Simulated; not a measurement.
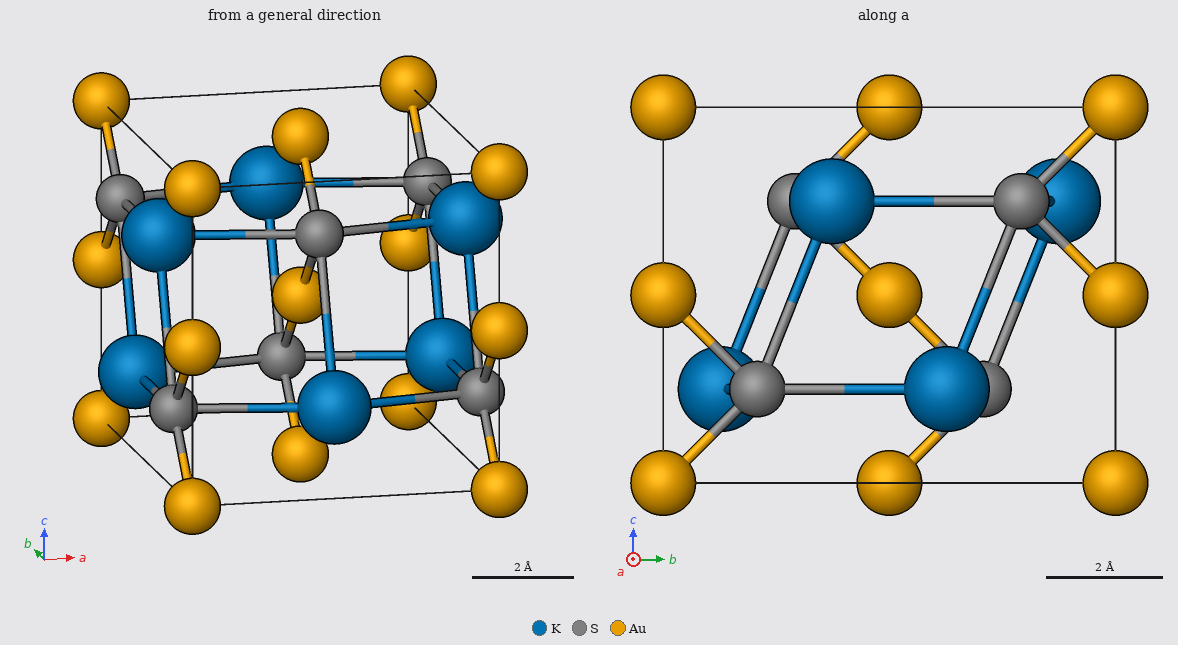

A ball-and-stick rendering, viewed from a general direction and along the a axis. Lines trace the edges of the conventional unit cell.

Lattice parameters: a = 6.304 Å, b = 7.850 Å, c = 6.520 Å, α = 90.00°, β = 90.00°, γ = 90.00°.

The bonds drawn are Au–S up to 2.91 Å, K–S up to 4.00 Å (cut-off distances).

What ratio of elements does the structure have?

Answer. KAuS. The cell holds 4 K, 4 Au, 4 S, counting shared atoms by their share.

Which of the Bravais lattices applies?

Answer. Base-centred orthorhombic.

Give the space group.

Answer. Cmcm (No. 63), with K on 4c, S on 4c and Au on 4a.

How many neighbours does Au have, and of what kind?

Answer. Each Au has two S in a linear arrangement at about 2.3 Å.

What kind of network do the bonds form?

Answer. With all bonds counted the structure is a three-dimensional framework. Leaving out the bonds to K, what remains is AuS chains along [001].

The model was built from a structure as deposited in the Crystallography Open Database. Earlier steps of the study may have refined or changed the cell and positions. A calculation with the program used it as input.

The PBE single point behind this (18 atoms in its input) took 3.1 s (wall time) on 4 threads (processor not recorded). The command was `dft run input.yaml --threads 4 --pin off --max-ram 5120MiB --backend cpu --events-out ev --progress --plain --runs-dir out`. The program was a development build.
